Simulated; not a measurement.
# GeP3: a relaxation, part 3 of 3

Aim: relax the cell and atoms of GeP3.

DFT PBEsol, scalar-relativistic, plane waves, PAW. The steps go on from the part before.

## 4. The relaxation

Input file input.yaml:

```yaml
crystal:
  lattice:
    - [3.5183572651, 2.0313245141, 3.1793193394]
    - [-3.5183572651, 2.0313245141, 3.1793193394]
    - [0.0, -4.0626490282, 3.1793193394]
  atoms:
    - { symbol: Ge, position: [0.2615930586, 0.2615930586, 0.2615930586] }
    - { symbol: Ge, position: [0.7384069414, 0.7384069414, 0.7384069414] }
    - { symbol: P, position: [0.782713162, 0.2597509218, 0.782713162] }
    - { symbol: P, position: [0.782713162, 0.782713162, 0.2597509218] }
    - { symbol: P, position: [0.2597509218, 0.782713162, 0.782713162] }
    - { symbol: P, position: [0.217286838, 0.7402490782, 0.217286838] }
    - { symbol: P, position: [0.7402490782, 0.217286838, 0.217286838] }
    - { symbol: P, position: [0.217286838, 0.217286838, 0.7402490782] }
basis:
  ecutwfc: 420
kpoints:
  mp_grid: { grid: [6, 6, 6] }
hamiltonian:
  xc: pbesol
scf:
  occupations: { method: gaussian, width: 0.1 }
output:
  forces: true
  stress: true
  eigenvalues: true
  write_density: true
  write_potential: true
  elf: true
  volumetric_format: npy
relax:
  adjacent_minimum: "off"
  f_tol: 0.005
  max_steps: 80
  cell: { stress_tol: 0.05 }
```

The run is started by

```bash
$ dft run input.yaml --threads 2 --pin off --max-ram 5120MiB --backend cpu --events-out ev --progress --plain --runs-dir out
```

The program printed:

```text
Warning: RAYON_NUM_THREADS=2 ignored (pool sized by the plan → 2); use --threads N
Engine: dft, x86_64-unknown-linux-gnu
Pseudopotentials: kind: paw
Pseudopotential: Ge, paw, valence charge 14, recommended cutoff 420 eV (normal), Ge.paw
Pseudopotential: P, paw, valence charge 5, recommended cutoff 420 eV (normal), P.paw
Functional definition: PBEsol
  exchange = pbesol_x
  correlation = pbesol_c
Crystal: 8 atoms, lattice volume = 136.334 Å³
Basis set: ecut = 420 eV, 2681 PW (Γ), exchange–correlation on 72×72×72 points (8 copies of the dense FFT grid, shifted against one another)
Bands: 37, of which v1, the nominal top of the filled ones, is band 29 counted from 1 (28 counted from 0)
Symmetry: 12 space group operations
Space group: R-3m (ITA 166), of the structure as read, at distance tolerance 5.1e-5 Å
k-points: 32 of 216
Non-local potential: Ge, projectors of the file, l = 0: 2, l = 1: 2, l = 2: 3, l = 3: 1
Non-local potential: P, projectors of the file, l = 0: 2, l = 1: 2, l = 2: 2
PAW form: soft (Blöchl's): semilocal exchange-correlation on the pseudo side does not see the compensation charge
PAW frozen core: Ge, regenerated for the run's functional, and the local potential with it (the file was generated under x = pbe(κ = 0.804, μ = 0.2195149727645171), c = pbe(β = 0.06672455060314922))
PAW frozen core: P, regenerated for the run's functional, and the local potential with it (the file was generated under x = pbe(κ = 0.804, μ = 0.2195149727645171), c = pbe(β = 0.06672455060314922))
PAW one-centre angular grid: Ge, 590 points (default); XC on 64 Gauss nodes
PAW one-centre angular grid: P, 110 points (default); XC on 64 Gauss nodes
Initial density: superposition of atomic densities (neutral atoms: chi_scale 0, normalization atom), corrected by the library's trained network
Initial wavefunctions: pseudopotential atomic-orbital guess
Functional: x = pbesol(κ = 0.804, μ = 0.12345679012345678), c = pbesol(β = 0.046)
SCF iter   1: F=—  HF=-12947.649742 eV  |F-HF|=—  |Δ(HF+E_count)|=         —  Δρ=3.24e-3  dr2=1.77e-2  ethr=1.77e-3  ⟨swp⟩=9.7  Hψ=6384  notcnv=0  defer=1
preconditioner: auto → Kerker (q_TF=auto, 2.366 Å⁻¹)  [metal: Δε(μ)=0.009 eV  Ē_g=8.920 eV  σ=0.100 eV  W_gap=0.05  n_scr=26 (ndim 8)  ℏωp=19.6 eV  f_vac=0.000  D(μ)=3.31/eV (n_scr^D=20)]
SCF iter   2: F=—  HF=-12947.644846 eV  |F-HF|=—  |Δ(HF+E_count)|=   4.90e-3  Δρ=1.95e-3  dr2=6.12e-3  ethr=3.05e-5  ⟨swp⟩=2.1  Hψ=1726  notcnv=0  defer=5
SCF iter   3: F=—  HF=-12947.643504 eV  |F-HF|=—  |Δ(HF+E_count)|=   1.34e-3  Δρ=2.96e-4  dr2=1.02e-4  ethr=1.05e-5  ⟨swp⟩=2.2  Hψ=1683  notcnv=0  defer=5
SCF iter   4: F=—  HF=-12947.643504 eV  |F-HF|=—  |Δ(HF+E_count)|=   5.31e-7  Δρ=1.07e-4  dr2=2.11e-5  ethr=1.77e-7  ⟨swp⟩=2.0  Hψ=2063  notcnv=0  defer=5
SCF iter   5: F=—  HF=-12947.643444 eV  |F-HF|=—  |Δ(HF+E_count)|=   5.98e-5  Δρ=7.27e-5  dr2=5.70e-6  ethr=3.63e-8  ⟨swp⟩=2.0  Hψ=2054  notcnv=0  defer=5
SCF iter   6: F=—  HF=-12947.643441 eV  |F-HF|=—  |Δ(HF+E_count)|=   3.27e-6  Δρ=1.73e-5  dr2=4.20e-7  ethr=9.82e-9  ⟨swp⟩=2.0  Hψ=2055  notcnv=0  defer=5
SCF iter   7: F=-12947.643441 eV  HF=-12947.643441 eV  |F-HF|=8.95e-10  |Δ(HF+E_count)|=   8.52e-8  Δρ=3.61e-6  dr2=2.47e-8  ethr=1.72e-10  ⟨swp⟩=15.9  Hψ=8909  notcnv=0
SCF 1 converged in 7 iterations: F = -12947.643441 eV  dr2 = 2.47e-8
relax step   1: F+E_penalty+E_count = -12947.64344115 eV  Δ(F+E_penalty+E_count) = +0.000e0 eV  max|allowed force component| = 6.170e-3 eV/Å  Δτ_max = 0.0000 Å  P = +0.004 GPa  Ω = 136.334 Å³  (7 SCF iters, dr2 threshold 1.00e-7 eV, accepted)
Crystal: 8 atoms, lattice volume = 136.363 Å³
Basis set: ecut = 420 eV, 2693 PW (Γ), exchange–correlation on 72×72×72 points (8 copies of the dense FFT grid, shifted against one another)
Initial density: handed on by an earlier stage of this run
Initial wavefunctions: those handed on with the density
iter 1 solved again at ethr=1.71e-8 eV; its pass at ethr=3.10e-3 eV (dr2=9.92e-6 eV) is discarded
SCF iter   1: F=—  HF=-12947.643519 eV  |F-HF|=—  |Δ(HF+E_count)|=         —  Δρ=8.97e-5  dr2=1.07e-5  ethr=1.71e-8  ⟨swp⟩=3.7  Hψ=6211  notcnv=0
preconditioner: auto → Kerker (q_TF=auto, 2.366 Å⁻¹)  [metal: Δε(μ)=0.023 eV  Ē_g=8.922 eV  σ=0.100 eV  W_gap=0.13  n_scr=26 (ndim 8)  ℏωp=19.6 eV  f_vac=0.000  D(μ)=3.28/eV (n_scr^D=20)]
SCF iter   2: F=—  HF=-12947.643459 eV  |F-HF|=—  |Δ(HF+E_count)|=   5.96e-5  Δρ=5.49e-5  dr2=4.54e-6  ethr=1.71e-8  ⟨swp⟩=1.0  Hψ=1184  notcnv=0
SCF iter   3: F=—  HF=-12947.643458 eV  |F-HF|=—  |Δ(HF+E_count)|=   1.08e-6  Δρ=7.62e-6  dr2=9.35e-8  ethr=7.84e-9  ⟨swp⟩=2.0  Hψ=1645  notcnv=0
SCF iter   4: F=-12947.643458 eV  HF=-12947.643458 eV  |F-HF|=1.47e-8  |Δ(HF+E_count)|=   7.37e-9  Δρ=2.44e-6  dr2=9.15e-9  ethr=3.09e-11  ⟨swp⟩=12.0  Hψ=8242  notcnv=0
SCF 2 converged in 4 iterations: F = -12947.643458 eV  dr2 = 9.15e-9
relax step   2: F+E_penalty+E_count = -12947.64345826 eV  Δ(F+E_penalty+E_count) = -1.711e-5 eV  max|allowed force component| = 8.641e-3 eV/Å  Δτ_max = 0.0011 Å  P = +0.008 GPa  Ω = 136.363 Å³  energy of the carried Pulay correction = -6.445e-6 eV  (4 SCF iters, dr2 threshold 1.79e-8 eV, accepted)
Crystal: 8 atoms, lattice volume = 136.387 Å³
iter 1 solved again at ethr=3.67e-9 eV; its pass at ethr=3.10e-3 eV (dr2=2.13e-6 eV) is discarded
SCF iter   1: F=—  HF=-12947.643537 eV  |F-HF|=—  |Δ(HF+E_count)|=         —  Δρ=3.84e-5  dr2=2.25e-6  ethr=3.67e-9  ⟨swp⟩=3.3  Hψ=6114  notcnv=0
preconditioner: auto → Kerker (q_TF=auto, 2.366 Å⁻¹)  [metal: Δε(μ)=0.006 eV  Ē_g=8.923 eV  σ=0.100 eV  W_gap=0.04  n_scr=26 (ndim 8)  ℏωp=19.6 eV  f_vac=0.000  D(μ)=3.28/eV (n_scr^D=20)]
SCF iter   2: F=—  HF=-12947.643478 eV  |F-HF|=—  |Δ(HF+E_count)|=   5.87e-5  Δρ=2.27e-5  dr2=8.57e-7  ethr=3.67e-9  ⟨swp⟩=1.0  Hψ=1184  notcnv=0
SCF iter   3: F=—  HF=-12947.643478 eV  |F-HF|=—  |Δ(HF+E_count)|=   2.46e-7  Δρ=4.30e-6  dr2=2.96e-8  ethr=1.48e-9  ⟨swp⟩=2.0  Hψ=1653  notcnv=0
SCF iter   4: F=—  HF=-12947.643478 eV  |F-HF|=—  |Δ(HF+E_count)|=   1.65e-8  Δρ=2.20e-6  dr2=6.64e-9  ethr=8.05e-12  ⟨swp⟩=10.3  Hψ=7753  notcnv=0
SCF iter   5: F=-12947.643478 eV  HF=-12947.643478 eV  |F-HF|=6.18e-11  |Δ(HF+E_count)|=  1.47e-10  Δρ=4.72e-7  dr2=3.18e-10  ethr=8.05e-12  ⟨swp⟩=7.8  Hψ=6189  notcnv=0
SCF 3 converged in 5 iterations: F = -12947.643478 eV  dr2 = 3.18e-10
relax step   3: F+E_penalty+E_count = -12947.64347772 eV  Δ(F+E_penalty+E_count) = -1.946e-5 eV  max|allowed force component| = 3.087e-3 eV/Å  Δτ_max = 0.0004 Å  P = -0.004 GPa  Ω = 136.387 Å³  energy of the carried Pulay correction = -1.163e-5 eV  (5 SCF iters, dr2 threshold 4.67e-9 eV, accepted)
Initial wavefunctions: pseudopotential atomic-orbital guess (no wavefunctions were taken with the density)
iter 1 solved again at ethr=2.54e-7 eV; its pass at ethr=3.10e-3 eV (dr2=1.47e-4 eV) is discarded
SCF iter   1: F=—  HF=-12947.643499 eV  |F-HF|=—  |Δ(HF+E_count)|=         —  Δρ=1.30e-4  dr2=4.74e-7  ethr=2.54e-7  ⟨swp⟩=4.0  Hψ=9404  notcnv=0
SCF iter   2: F=—  HF=-12947.643476 eV  |F-HF|=—  |Δ(HF+E_count)|=   2.27e-5  Δρ=6.58e-5  dr2=1.22e-7  ethr=8.17e-10  ⟨swp⟩=3.3  Hψ=2445  notcnv=0
SCF iter   3: F=—  HF=-12947.643489 eV  |F-HF|=—  |Δ(HF+E_count)|=   1.25e-5  Δρ=1.36e-6  dr2=1.25e-9  ethr=2.10e-10  ⟨swp⟩=2.0  Hψ=2053  notcnv=0
SCF iter   4: F=-12947.643489 eV  HF=-12947.643489 eV  |F-HF|=7.64e-11  |Δ(HF+E_count)|=   1.20e-9  Δρ=2.17e-7  dr2=4.40e-11  ethr=1.00e-12  ⟨swp⟩=11.1  Hψ=7210  notcnv=0
SCF 4 converged in 4 iterations: F = -12947.643489 eV  dr2 = 4.40e-11
relax step   4: F+E_penalty+E_count = -12947.64348888 eV  Δ(F+E_penalty+E_count) = -1.116e-5 eV  max|allowed force component| = 3.092e-3 eV/Å  Δτ_max = 0.0000 Å  P = -0.004 GPa  Ω = 136.387 Å³  stress off target by 4.62e-3 GPa  SCF on the basis re-selected at this cell (its energy is not comparable with the rows above)  (4 SCF iters)
basis re-selected at this cell: Δ(F+E_penalty+E_count) = -1.116e-5 eV, ΔP = +0.000 GPa vs the last step (what re-selecting the basis moved, of the pressure what is left beyond the Pulay correction that the steps carried, after the strain that the cell walked since its last selection, with what the two solves' SCF thresholds leave and, on support functions, any second-order correction that the steps lacked; it is no measure of the basis error at this ecutwfc). This SCF's stress stands 4.62e-3 GPa from its target on what of the cell is left free (relax.cell.stress_tol is 5.00e-2 GPa) and its largest allowed force component is 3.09e-3 eV/Å (relax.f_tol is 5.00e-3 eV/Å): within both
SCF converged after 4 iterations
Free energy (F): -12947.643489 eV
Harris-Foulkes:  -12947.643489 eV  (|F-HF|=7.64e-11)
Internal energy: -12947.627076 eV  (E = F + TS)
E sigma→0 (E₀):  -12947.635283 eV
Entropy (-TS):   -0.016413 eV (-2.052 meV/atom)
Fermi energy:    9.726056 eV
--- Per-component energies (eV) ---
  E_band       = -175.918022
  E_kinetic    = 645.883777
  E_local      = -5346.168375  (includes V_loc(G=0)·N_el)
  E_nonlocal   = 1040.970510
  E_hartree    = 2322.821667
  E_xc         = -518.199403
  E_vxc        = -496.621430  (∫ρ·V_xc dr)
  E_paw        = -7279.281535  (= ΣΔE_a)
  E_vpaw       = -665.626891  (= ΣTr[D̂ρ^β])
  E_aug_tail   = 0.000617  (compensation charges beyond the density's cutoff)
  E_ewald      = -3815.766782
  E_core_change = 2.112449  (= ΣΔE_core)
  E_smearing   = -0.016413  (= −TS)
  E_closure    = 0.000000  (closes the sum)
  Σ components = -12947.643489   (vs F -12947.643489, Δ=0.00e0)
--- Forces (eV/Å), atoms counted from 1 ---
  atom   1  Ge     0.00000000    -0.00000000     0.00072745
  atom   2  Ge    -0.00000000     0.00000000    -0.00072745
  atom   3  P      0.00051588    -0.00029784     0.00309236
  atom   4  P      0.00000000     0.00059568     0.00309236
  atom   5  P     -0.00051588    -0.00029784     0.00309236
  atom   6  P     -0.00051588     0.00029784    -0.00309236
  atom   7  P      0.00051588     0.00029784    -0.00309236
  atom   8  P     -0.00000000    -0.00059568    -0.00309236
  max |Σ_I F_I| component: 5.55e-17 eV/Å
--- Stress (GPa, compression-positive) ---
       -0.004618      -0.000000       0.000000
       -0.000000      -0.004618      -0.000000
        0.000000      -0.000000      -0.003413
  P = ⅓ Tr σ = -0.0042 GPa (-0.042 kbar)
--- Band table (eV; the first three rows and the last of 32) ---
  k-point 0: bands = ["-15.0618", "-15.0618", "-15.0585", "-15.0585", "-15.0416", "-15.0406", "-15.0368", "-15.0368", "-15.0341", "-15.0341", "-5.7213", "-2.5164", "-2.5164", "-0.5619", "0.6904", "0.6904", "1.3615", "3.5341", "3.5341", "4.7473", "4.7867", "5.2164", "5.2164", "5.2644", "5.9871", "5.9871", "7.4489", "7.6955", "8.1602", "8.1602", "10.8949", "10.8949", "10.9644", "12.4503", "13.6195", "13.6195", "16.1763"]
  k-point 1: bands = ["-15.0615", "-15.0612", "-15.0587", "-15.0583", "-15.0416", "-15.0407", "-15.0367", "-15.0367", "-15.0343", "-15.0343", "-5.5969", "-2.8377", "-2.4455", "-0.7551", "0.5784", "0.9146", "1.7494", "3.1679", "3.4446", "4.3146", "4.6961", "5.0235", "5.5102", "5.8944", "5.9947", "6.2849", "6.9661", "7.5381", "7.8997", "9.2289", "11.0335", "11.5309", "11.5820", "12.7216", "12.9389", "13.9271", "15.1727"]
  k-point 2: bands = ["-15.0609", "-15.0599", "-15.0593", "-15.0581", "-15.0415", "-15.0409", "-15.0363", "-15.0362", "-15.0349", "-15.0348", "-5.2479", "-3.5716", "-2.2809", "-0.6924", "0.2782", "0.7147", "2.6831", "3.0450", "3.2957", "4.1287", "4.2513", "4.7433", "5.0874", "6.0228", "6.1644", "6.8905", "7.2995", "7.5355", "8.7348", "9.9238", "11.3601", "11.9794", "12.6154", "12.6565", "13.2710", "13.5148", "14.3877"]
  k-point 31: bands = ["-15.0579", "-15.0579", "-15.0576", "-15.0576", "-15.0420", "-15.0411", "-15.0358", "-15.0358", "-15.0358", "-15.0358", "-4.0571", "-2.8592", "-2.8592", "-1.0277", "-1.0277", "-0.4940", "-0.4654", "-0.2012", "6.1210", "6.6536", "6.6536", "7.4658", "7.4658", "7.9535", "8.6517", "8.6517", "9.5877", "9.5877", "10.3709", "10.4526", "10.4610", "10.4610", "10.6720", "10.6720", "10.9555", "11.0606", "11.2265"]
--- Relaxed structure (3 steps of the walk, 3 accepted, 1 SCFs on fresh bases) ---
  F+E_penalty+E_count = -12947.64348888 eV   max|allowed force component| = 3.092e-3 eV/Å   (the final SCF, on the basis selected at the relaxed cell)
  cell:  # Å, volume = 136.3871 Å³
    - [3.517325877394985, 2.030729042141631, 3.182419395187226]
    - [-3.517325877394985, 2.030729042141631, 3.182419395187226]
    - [2.407024861586104e-19, -4.061458084283262, 3.182419395187226]
  atoms:
    - { symbol: Ge, position: [0.26151431090038957, 0.26151431090038957, 0.26151431090038957] }
    - { symbol: Ge, position: [0.7384856890996105, 0.7384856890996105, 0.7384856890996105] }
    - { symbol: P, position: [0.782739659833581, 0.25979113489924827, 0.782739659833581] }
    - { symbol: P, position: [0.7827396598335811, 0.7827396598335811, 0.2597911348992483] }
    - { symbol: P, position: [0.25979113489924827, 0.782739659833581, 0.782739659833581] }
    - { symbol: P, position: [0.2172603401664192, 0.7402088651007519, 0.21726034016641912] }
    - { symbol: P, position: [0.7402088651007519, 0.2172603401664192, 0.21726034016641912] }
    - { symbol: P, position: [0.21726034016641912, 0.21726034016641912, 0.7402088651007519] }
```

It took 12 s on 2 threads of INTEL XEON PLATINUM 8581C at 2.10GHz (Emerald Rapids), shared host; peak memory 0.55 GiB.

Relaxation path:

| step | energy from step 1 (eV/cell) | largest force component (eV/Å) | pressure (GPa) | volume (Å³) |
| --- | --- | --- | --- | --- |
| 1 | 0.0000 | 0.0062 | 0.00 | 136.33 |
| 2 | 0.0000 | 0.0086 | 0.01 | 136.36 |
| 3 | 0.0000 | 0.0031 | 0.00 | 136.39 |
| 4 | 0.0000 | 0.0031 | 0.00 | 136.39 |

Step 1 is the start. Step 4 repeats the geometry before it on a plane-wave basis chosen anew for that cell, so its energy need not be comparable with the rows above.

Lengths and angles in the start's conventional setting:

|  | before | after | change |
| --- | --- | --- | --- |
| a (Å) | 7.037 | 7.035 | 0.0 % |
| b (Å) | 7.037 | 7.035 | 0.0 % |
| c (Å) | 9.538 | 9.547 | +0.1 % |
| volume (Å³/atom) | 17.04 | 17.05 | 0.0 % |
| shortest distance (Å) | 2.234 | 2.234 | 0.0 % |
| space group (0.01 Å) | R-3m | R-3m | same |

The run keeps the 12 symmetry operations of the start, so it could not have lowered the symmetry.

Axes a, b and c in the maps are those of this run's conventional cell (a, b, c = 7.035, 7.035, 9.547 Å).

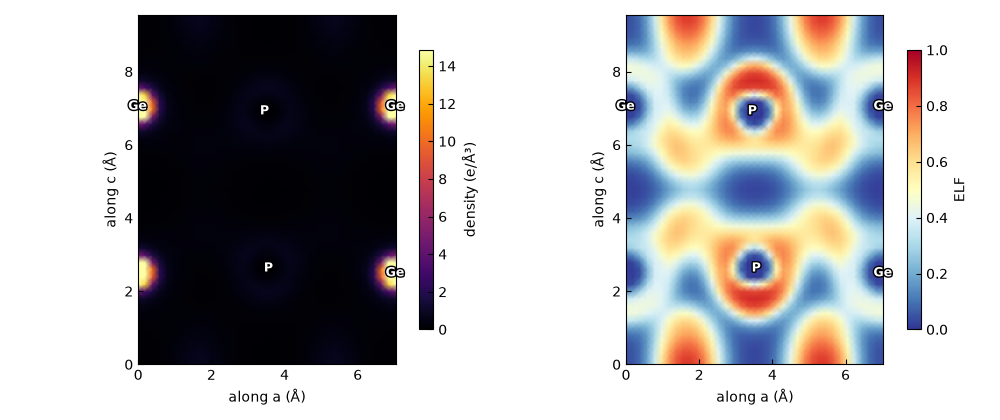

Density (left) and ELF (right) in a lattice plane of the grid's cell (edges 7.03 and 9.55 Å, at 0.000 of the third edge), which holds Ge and P. Only atoms in the plane are labelled; the density scale stops at 14.85 e/Å³. Both are smooth fields of the valence electrons: close to the nuclei they are not physical.

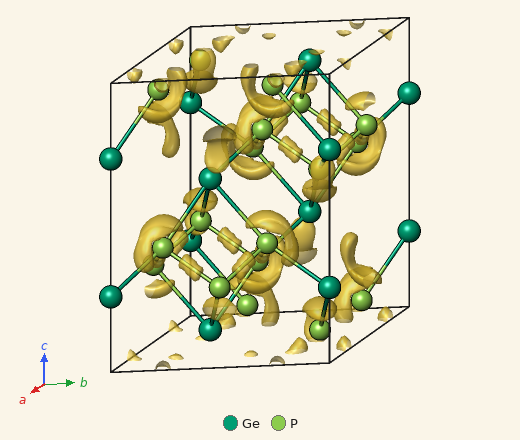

Surface of ELF = 0.85, drawn in one cell.

Outside the cores ELF peaks at 0.91 beside P, off the lines to its neighbours, 0.8 Å from P; 0.91 in the shell around P, 0.8 Å from P; 0.89 on the P–P line, 1.1 Å from P.

## 5. Changed: mp_grid.grid [3, 3, 3], occupations.width 0.3, mixing.algorithm msr1, mixing.beta 0.5, mixing.ndim 4

Input file input.yaml:

```yaml
crystal:
  lattice:
    - [3.5173258774, 2.0307290421, 3.1824193952]
    - [-3.5173258774, 2.0307290421, 3.1824193952]
    - [0.0, -4.0614580843, 3.1824193952]
  atoms:
    - { symbol: Ge, position: [0.2615143109, 0.2615143109, 0.2615143109] }
    - { symbol: Ge, position: [0.7384856891, 0.7384856891, 0.7384856891] }
    - { symbol: P, position: [0.7827396598, 0.2597911349, 0.7827396598] }
    - { symbol: P, position: [0.7827396598, 0.7827396598, 0.2597911349] }
    - { symbol: P, position: [0.2597911349, 0.7827396598, 0.7827396598] }
    - { symbol: P, position: [0.2172603402, 0.7402088651, 0.2172603402] }
    - { symbol: P, position: [0.7402088651, 0.2172603402, 0.2172603402] }
    - { symbol: P, position: [0.2172603402, 0.2172603402, 0.7402088651] }
basis:
  ecutwfc: 420
kpoints:
  mp_grid: { grid: [3, 3, 3] }
hamiltonian:
  xc: pbesol
scf:
  occupations: { method: gaussian, width: 0.3 }
  mixing: { algorithm: msr1, beta: 0.5, ndim: 4 }
output:
  forces: true
  eigenvalues: true
  stress: true
```

The run is started by

```bash
$ dft run input.yaml --threads 2 --pin off --max-ram 5120MiB --backend cpu --events-out ev --progress --plain --runs-dir out
```

The program printed, cut to the lines that bear on the results:

```text
Warning: RAYON_NUM_THREADS=2 ignored (pool sized by the plan → 2); use --threads N
[...]
[... 4 set-up lines as earlier in the session ...]
[...]
Crystal: 8 atoms, lattice volume = 136.387 Å³
[...]
  atom   5  P     -0.00376960    -0.00217638     0.07693607
  atom   6  P     -0.00376960     0.00217638    -0.07693607
  atom   7  P      0.00376960     0.00217638    -0.07693607
  atom   8  P     -0.00000000    -0.00435276    -0.07693607
[...]
--- Stress (GPa, compression-positive) ---
        0.491875       0.000000       0.000000
        0.000000       0.491875       0.000000
        0.000000       0.000000      -1.406195
  P = ⅓ Tr σ = -0.1408 GPa (-1.408 kbar)
--- Band table (eV; the first three rows and the last of 6) ---
[...]
```

It took 0.84 s on 2 threads of INTEL XEON PLATINUM 8581C at 2.10GHz (Emerald Rapids), shared host; peak memory 0.45 GiB.

```tsv
run	ending	energy change	pressure (GPa)	gap (eV)	force (eV/Å)	cycles	time
step 4	converged	0	0.0	0.00	0.00	-	12 s
variant	converged	-3.1 meV/atom (σ→0)	-0.1	0.00	0.08	7	0.84 s
```

Changing the k-point mesh, smearing and mixing moves the energy by -3.1 meV/atom (σ→0 values), and the largest force goes from 0.00 to 0.08 eV/Å. Mixing only sets the path, so the shift comes from the other change. More than one kind of setting changed, and this run alone doesn't tell their shares apart. These settings are too coarse to quote as the system's properties.

## 6. Outcome

This closing draws on all 3 parts. Changes of volume or cell count from the first structure of part 1.

| quantity | value |
| --- | --- |
| relaxed cell (conventional) | a = 7.035 Å, b = 7.035 Å, c = 9.547 Å, α = 90.00°, β = 90.00°, γ = 120.00° |
| space group (0.01 Å) | R-3m (No. 166) |
| volume | 17.05 Å³/atom |
| formation energy (elements from runs with the same settings, not shown) | -0.05 eV/atom |
| gap on the mesh | none (metal) |
| step 5, run with mp_grid.grid [3, 3, 3], occupations.width 0.3, mixing.algorithm msr1, mixing.beta 0.5, mixing.ndim 4 (against step 4) | -3.1 meV/atom; the largest force goes from 0.00 to 0.08 eV/Å |

In words: The cell shrank by 4.3 % in volume on relaxing. That is more than thermal expansion of the reported cell explains.
